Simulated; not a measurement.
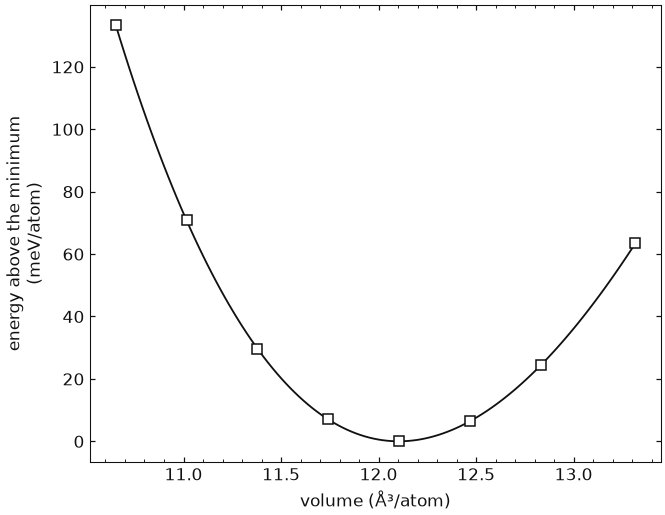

The picture above shows the energy above the minimum against volume for Ti₂O, space group P-3m1 (No. 164).

The given structure:
```xyz
3
Lattice="2.9514 0.0000 0.0000 -1.4757 2.5560 0.0000 0.0000 0.0000 4.8140" Properties=species:S:1:pos:R:3 pbc="T T T"
Ti    1.4757    0.8520    1.2944
Ti    0.0000    1.7040    3.5196
O     0.0000    0.0000    0.0000
```

Calculation: third-order Birch-Murnaghan fit to density functional energies at scaled volumes of the given relaxed cell, shape and atoms relaxed at each volume (as far as symmetry leaves them free); energies count from the fitted minimum; plane waves with PAW datasets, Γ-centred k mesh. Level: r2SCAN, no spin polarisation.

wave cutoff 500 eV; k mesh 18×18×10; occupations Gaussian; smearing width 0.1 eV.

From this curve and the settings, what does the calculation give for the pressure at the same points?

The pressure falls from 32.87 GPa at volume 10.653 Å³/atom to −15.39 GPa at 13.316 Å³/atom, and changes sign near 12.10 Å³/atom.

```
volume (Å³/atom)  pressure (GPa)
          10.653           32.87
          11.016           22.63
          11.379           13.88
          11.742            6.39
          12.105           -0.01
          12.469           -5.49
          12.832          -10.18
          13.316          -15.39
```

Keep in mind: no spin polarisation, a magnetic state may lie lower.

Wall time of the runs with 3 atoms in the input, where recorded: r2SCAN fixed-volume relaxation (7 runs), 99 s to 2.5 min each; r2SCAN cell relaxation, 2.9 min. They ran on one thread of Arm Neoverse V1 or Intel Xeon Platinum 8259CL (Skylake/Cascade Lake). Each time covers all that its run computed. The hosts were shared, and the program was a development build.
